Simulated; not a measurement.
# AlN (Fm-3m): reference runs

How does AlN come out in PBE? The cell is run as given and disturbed.

Everything below comes from runs of the program. Logs are shortened: lines on timing, memory, paths and dates and some standing lists are left out, and cuts for length are marked.

**1. The structure**

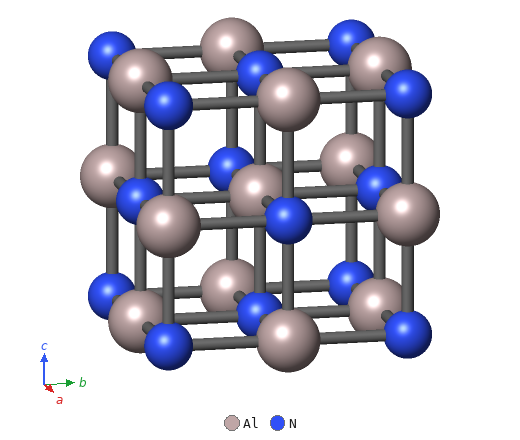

The structure, seen slightly off an axis (aluminium light grey, nitrogen blue).

Measurements of this composition are mostly on another form, of space group No. 186.

**2. Single point, PBE**

Input file input.yaml:

```yaml
crystal:
  lattice:
    - [0.0, 2.034518, 2.034518]
    - [2.034518, 0.0, 2.034518]
    - [2.034518, 2.034518, 0.0]
  atoms:
    - { symbol: Al, position: [0.5, 0.5, 0.5] }
    - { symbol: "N", position: [0.0, 0.0, 0.0] }
hamiltonian:
  xc: pbe
  pseudopotentials: { kind: paw }
kpoints:
  mp_grid: { grid: [11, 11, 11] }
scf:
  occupations: { method: fermi_dirac, width: 0.05 }
output:
  forces: true
  stress: true
  eigenvalues: true
```

Potentials or basis: built-in PAW.

Command:

```console
$ dft run input.yaml --threads 2 --pin off --max-ram 5120MiB --backend cpu --events-out ev --progress --plain --runs-dir out
```

What it wrote:

```text
Warning: RAYON_NUM_THREADS=2 ignored (pool sized by the plan → 2); use --threads N
Engine: dft, x86_64-unknown-linux-gnu
Pseudopotentials: kind: paw
Pseudopotential: Al, paw, valence charge 3, recommended cutoff 420 eV (normal), Al.paw
Pseudopotential: N, paw, valence charge 5, recommended cutoff 420 eV (normal), N.paw
Functional definition: PBE
  parameter kappa = 0.804
  parameter beta = 0.06672455060314922
  exchange = pbe_x(kappa = kappa, mu = beta*pi^2/3)
  correlation = pbe_c(beta = beta)
Crystal: 2 atoms, lattice volume = 16.843 Å³
Basis set: ecut = 420 eV, 331 PW (Γ), exchange–correlation on 40×40×40 points (8 copies of the dense FFT grid, shifted against one another)
Bands: 8, of which v1, the nominal top of the filled ones, is band 4 counted from 1 (3 counted from 0)
Symmetry: 48 space group operations
Space group: Fm-3m (ITA 225), of the structure as read, at distance tolerance 2.6e-5 Å
k-points: 56 of 1331
Non-local potential: Al, projectors of the file, l = 0: 2, l = 1: 2, l = 2: 1
Non-local potential: N, projectors of the file, l = 0: 2, l = 1: 2, l = 2: 1
PAW form: soft (Blöchl's): semilocal exchange-correlation on the pseudo side does not see the compensation charge
PAW one-centre angular grid: Al, 110 points (default); XC on 64 Gauss nodes
PAW one-centre angular grid: N, 110 points (default); XC on 64 Gauss nodes
Initial density: superposition of atomic densities (neutral atoms: chi_scale 0, normalization atom), corrected by the library's trained network
Initial wavefunctions: pseudopotential atomic-orbital guess
Functional: x = pbe(κ = 0.804, μ = 0.2195149727645171), c = pbe(β = 0.06672455060314922)
SCF iter   1: F=—  HF=-923.916594 eV  |F-HF|=—  |Δ(HF+E_count)|=         —  Δρ=1.24e-3  dr2=6.27e-5  ethr=1.77e-3  ⟨swp⟩=4.4  Hψ=3063  notcnv=0
preconditioner: auto → none  [insulator: Δε(μ)=4.575 eV  Ē_g=16.588 eV  σ=0.050 eV  W_gap=1.00  n_scr=0 (ndim 8)  ℏωp=25.6 eV  f_vac=0.000  D(μ)=0.00/eV (n_scr^D=0)  ε∞_Penn≈3.4]
SCF iter   2: F=—  HF=-923.916670 eV  |F-HF|=—  |Δ(HF+E_count)|=   7.63e-5  Δρ=6.33e-4  dr2=1.62e-5  ethr=7.84e-7  ⟨swp⟩=2.0  Hψ=1123  notcnv=0
SCF iter   3: F=—  HF=-923.916725 eV  |F-HF|=—  |Δ(HF+E_count)|=   5.46e-5  Δρ=1.02e-4  dr2=1.50e-6  ethr=2.02e-7  ⟨swp⟩=2.6  Hψ=703  notcnv=0
SCF iter   4: F=—  HF=-923.916725 eV  |F-HF|=—  |Δ(HF+E_count)|=   2.81e-7  Δρ=3.31e-5  dr2=1.26e-7  ethr=1.88e-8  ⟨swp⟩=2.2  Hψ=637  notcnv=0
iter 5 did not close the SCF: its close was put off for the readings that it lacked (scf_convergence_deferred on its scf_iter line)
SCF iter   5: F=-923.916725 eV  HF=-923.916725 eV  |F-HF|=5.01e-9  |Δ(HF+E_count)|=   3.13e-8  Δρ=1.29e-5  dr2=1.34e-8  ethr=1.57e-9  ⟨swp⟩=2.0  Hψ=611  notcnv=0
SCF iter   6: F=-923.916725 eV  HF=-923.916725 eV  |F-HF|=9.89e-12  |Δ(HF+E_count)|=  3.15e-10  Δρ=5.86e-7  dr2=3.04e-11  ethr=1.68e-10  ⟨swp⟩=1.8  Hψ=1612  notcnv=0
SCF 1 converged in 6 iterations: F = -923.916725 eV  dr2 = 3.04e-11
SCF converged after 6 iterations
Free energy (F): -923.916725 eV
Harris-Foulkes:  -923.916725 eV  (|F-HF|=9.89e-12)
Internal energy: -923.916725 eV  (E = F + TS)
E sigma→0 (E₀):  -923.916725 eV
Fermi energy:    13.248995 eV
--- Per-component energies (eV) ---
  E_band       = 37.281617
  E_kinetic    = 162.063774
  E_local      = -171.068503  (includes V_loc(G=0)·N_el)
  E_nonlocal   = 54.105935
  E_hartree    = 62.305584
  E_xc         = -102.935672
  E_vxc        = -109.581945  (∫ρ·V_xc dr)
  E_paw        = -594.716005  (= ΣΔE_a)
  E_vpaw       = -22.848960  (= ΣTr[D̂ρ^β])
  E_aug_tail   = 0.000098  (compensation charges beyond the density's cutoff)
  E_ewald      = -333.671934
  E_smearing   = -0.000000  (= −TS)
  E_closure    = 0.000000  (closes the sum)
  Σ components = -923.916725   (vs F -923.916725, Δ=0.00e0)
--- Forces (eV/Å), atoms counted from 1 ---
  atom   1  Al     0.00000000    -0.00000000    -0.00000000
  atom   2  N     -0.00000000    -0.00000000    -0.00000000
  max |Σ_I F_I| component: 2.79e-31 eV/Å
--- Stress (GPa, compression-positive) ---
        0.284180       0.000000      -0.000000
       -0.000000       0.284180       0.000000
        0.000000       0.000000       0.284180
  P = ⅓ Tr σ = 0.2842 GPa (2.842 kbar)
--- Band table (eV; the first three rows and the last of 56) ---
  k-point 0: bands = ["-6.4070", "10.9593", "10.9593", "10.9593", "16.3551", "23.0067", "23.0067", "23.0067"]
  k-point 1: bands = ["-6.2406", "10.0995", "10.8602", "10.8602", "16.9072", "22.2311", "23.2546", "23.2546"]
  k-point 2: bands = ["-5.7538", "8.2389", "10.6115", "10.6115", "17.6363", "21.5748", "23.5140", "23.5140"]
  k-point 55: bands = ["-2.1774", "5.1475", "5.4288", "7.4574", "18.6609", "20.9612", "22.1458", "23.3421"]
```

It took 0.4 s on 2 threads of Intel Xeon Platinum 8488C (Sapphire Rapids), shared host; peak memory 0.28 GiB.

Results:

```
Free energy            : -923.9167 eV
Pressure               : 0.3 GPa
Band gap on the k mesh : 4.58 eV, indirect (least direct gap 5.40 eV)
```

Levels at points of the mesh, in eV from the valence-band top:
```csv
k point,band 1,band 2,band 3,band 4,band 5,band 6,band 7,band 8
"(0.00, 0.00, 0.00)",-17.37,0.00,0.00,0.00,5.40,12.05,12.05,12.05
```

Caveat: odd divisions of the mesh miss points on the zone boundary, where band edges often lie, so the gap on the mesh can be too wide; the pressure holds a Pulay correction of +0.5 GPa for the finite cutoff.

**3. Single point, PBE (atoms moved at random, drawn with an rms of 0.05 Å)**

Edit input.yaml of step 2 so:

```diff
@@ -6,4 +6,4 @@
   atoms:
-    - { symbol: Al, position: [0.5, 0.5, 0.5] }
-    - { symbol: "N", position: [0.0, 0.0, 0.0] }
+    - { symbol: Al, position: [0.502545, 0.509028, 0.48633] }
+    - { symbol: "N", position: [-0.007608, 0.003719, 0.002068] }
 hamiltonian:
@@ -19 +19,5 @@
   eigenvalues: true
+  write_density: true
+  write_potential: true
+  elf: true
+  volumetric_format: npy
```

Potentials or basis: built-in PAW.

Command:

```console
$ dft run input.yaml --threads 2 --pin off --max-ram 5120MiB --backend cpu --events-out ev --progress --plain --runs-dir out
```

What it wrote:

```text
Warning: RAYON_NUM_THREADS=2 ignored (pool sized by the plan → 2); use --threads N
[... 9 set-up lines as earlier in the session ...]
Crystal: 2 atoms, lattice volume = 16.843 Å³
Basis set: ecut = 420 eV, 331 PW (Γ), exchange–correlation on 40×40×40 points (8 copies of the dense FFT grid, shifted against one another)
Bands: 8, of which v1, the nominal top of the filled ones, is band 4 counted from 1 (3 counted from 0)
Symmetry: 1 space group operations
Space group: P1 (ITA 1), of the structure as read, at distance tolerance 2.6e-5 Å
k-points: 666 of 1331 (time reversal used)
[... 8 set-up lines as earlier in the session ...]
SCF iter   1: F=—  HF=-923.911407 eV  |F-HF|=—  |Δ(HF+E_count)|=         —  Δρ=1.25e-3  dr2=6.90e-5  ethr=1.77e-3  ⟨swp⟩=4.3  Hψ=36661  notcnv=0
preconditioner: auto → none  [insulator: Δε(μ)=4.569 eV  Ē_g=16.588 eV  σ=0.050 eV  W_gap=1.00  n_scr=0 (ndim 8)  ℏωp=25.6 eV  f_vac=0.000  D(μ)=0.00/eV (n_scr^D=0)  ε∞_Penn≈3.4]
SCF iter   2: F=—  HF=-923.911488 eV  |F-HF|=—  |Δ(HF+E_count)|=   8.10e-5  Δρ=6.41e-4  dr2=1.71e-5  ethr=8.63e-7  ⟨swp⟩=2.0  Hψ=13323  notcnv=0
SCF iter   3: F=—  HF=-923.911543 eV  |F-HF|=—  |Δ(HF+E_count)|=   5.49e-5  Δρ=1.35e-4  dr2=2.71e-6  ethr=2.14e-7  ⟨swp⟩=2.5  Hψ=8229  notcnv=0
SCF iter   4: F=—  HF=-923.911542 eV  |F-HF|=—  |Δ(HF+E_count)|=   5.78e-7  Δρ=3.41e-5  dr2=1.32e-7  ethr=3.39e-8  ⟨swp⟩=2.2  Hψ=7599  notcnv=0
iter 5 did not close the SCF: its close was put off for the readings that it lacked (scf_convergence_deferred on its scf_iter line)
SCF iter   5: F=-923.911542 eV  HF=-923.911542 eV  |F-HF|=3.52e-10  |Δ(HF+E_count)|=   3.21e-8  Δρ=1.03e-5  dr2=6.98e-9  ethr=1.65e-9  ⟨swp⟩=2.1  Hψ=7614  notcnv=0
SCF iter   6: F=-923.911542 eV  HF=-923.911542 eV  |F-HF|=2.33e-11  |Δ(HF+E_count)|=   1.72e-9  Δρ=6.95e-7  dr2=5.47e-11  ethr=8.72e-11  ⟨swp⟩=4.4  Hψ=26568  notcnv=0
SCF 1 converged in 6 iterations: F = -923.911542 eV  dr2 = 5.47e-11
SCF converged after 6 iterations
Free energy (F): -923.911542 eV
Harris-Foulkes:  -923.911542 eV  (|F-HF|=2.33e-11)
Internal energy: -923.911542 eV  (E = F + TS)
E sigma→0 (E₀):  -923.911542 eV
Fermi energy:    13.244422 eV
--- Per-component energies (eV) ---
  E_band       = 37.271798
  E_kinetic    = 162.087901
  E_local      = -171.159366  (includes V_loc(G=0)·N_el)
  E_nonlocal   = 54.119880
  E_hartree    = 62.333599
  E_xc         = -102.940967
  E_vxc        = -109.588016  (∫ρ·V_xc dr)
  E_paw        = -594.722878  (= ΣΔE_a)
  E_vpaw       = -22.855979  (= ΣTr[D̂ρ^β])
  E_aug_tail   = 0.000098  (compensation charges beyond the density's cutoff)
  E_ewald      = -333.629809
  E_smearing   = -0.000000  (= −TS)
  E_closure    = -0.000000  (closes the sum)
  Σ components = -923.911542   (vs F -923.911542, Δ=0.00e0)
--- Forces (eV/Å), atoms counted from 1 ---
  atom   1  Al     0.13977341     0.07452891    -0.20873387
  atom   2  N     -0.13977395    -0.07452910     0.20873454
  max |Σ_I F_I| component: 6.72e-7 eV/Å
--- Stress (GPa, compression-positive) ---
        0.484857      -0.005984       0.016986
       -0.005984       0.302552       0.009015
        0.016986       0.009015       0.791688
  P = ⅓ Tr σ = 0.5264 GPa (5.264 kbar)
--- Band table (eV; the first three rows and the last of 666) ---
  k-point 0: bands = ["-6.4079", "10.9515", "10.9557", "10.9588", "16.3503", "23.0065", "23.0096", "23.0155"]
  k-point 1: bands = ["-6.2415", "10.0985", "10.8529", "10.8571", "16.9031", "22.2357", "23.2540", "23.2575"]
  k-point 2: bands = ["-5.7549", "8.2382", "10.6045", "10.6087", "17.6352", "21.5739", "23.5123", "23.5147"]
  k-point 665: bands = ["-3.1505", "2.9628", "9.2203", "9.8017", "17.5904", "20.9682", "22.1743", "23.9126"]
```

Wall time 4.1 s (2 threads of Intel Xeon Platinum 8488C (Sapphire Rapids), shared host); peak memory 0.46 GiB.

Results:

```
Free energy            : -923.9115 eV
Pressure               : 0.5 GPa
Largest force          : 0.262 eV/Å
Band gap on the k mesh : 4.57 eV, indirect (least direct gap 5.39 eV)
```

Forces on the atoms (eV/Å):
```
Al   0.140  0.075 -0.209
N   -0.140 -0.075  0.209
```

Levels at points of the mesh, in eV from the valence-band top:
```tsv
k point	band 1	band 2	band 3	band 4	band 5	band 6	band 7	band 8
(0.00, 0.00, 0.00)	-17.37	-0.01	0.00	0.00	5.39	12.05	12.05	12.06
```

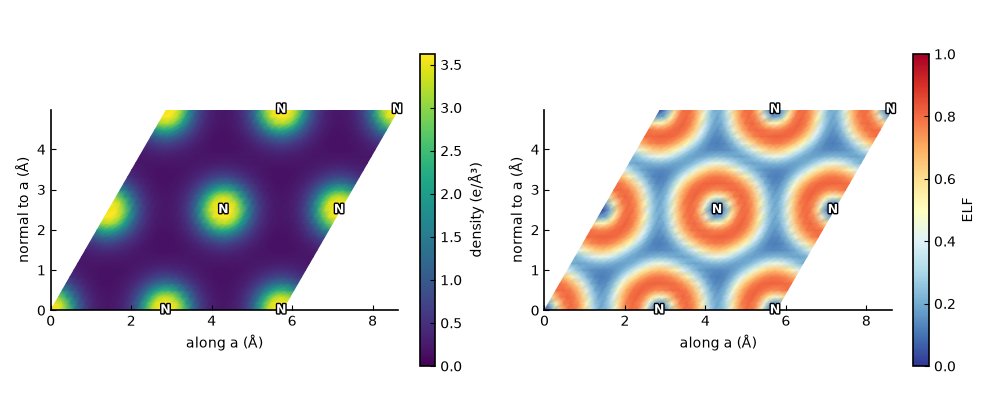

Density (left) and ELF (right) in the ac plane at y = 0.004 (fractional), which holds N. Only atoms in the plane are labelled. Both are smooth PAW fields of the valence electrons: close to the nuclei they are not physical.

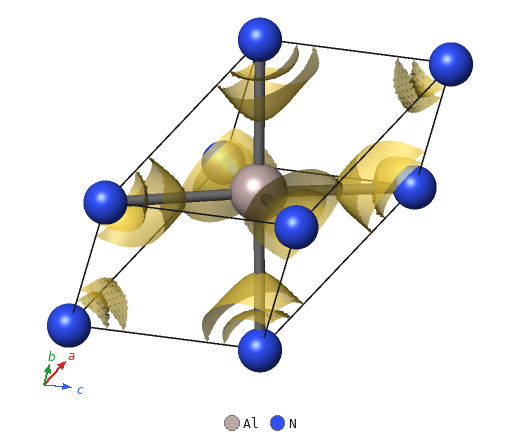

Surface of ELF = 0.78, just under the lower of the main maxima, in one cell; it is cut at the cell's faces.

The highest ELF values outside the cores: 0.85 on the N–Al line, 0.8 Å from N; 0.84 in the shell around N, 0.7 Å from N.

Caveat: odd divisions of the mesh miss points on the zone boundary, where band edges often lie, so the gap on the mesh can be too wide; the pressure holds a Pulay correction of +0.5 GPa for the finite cutoff. A k mesh can miss the band edges.
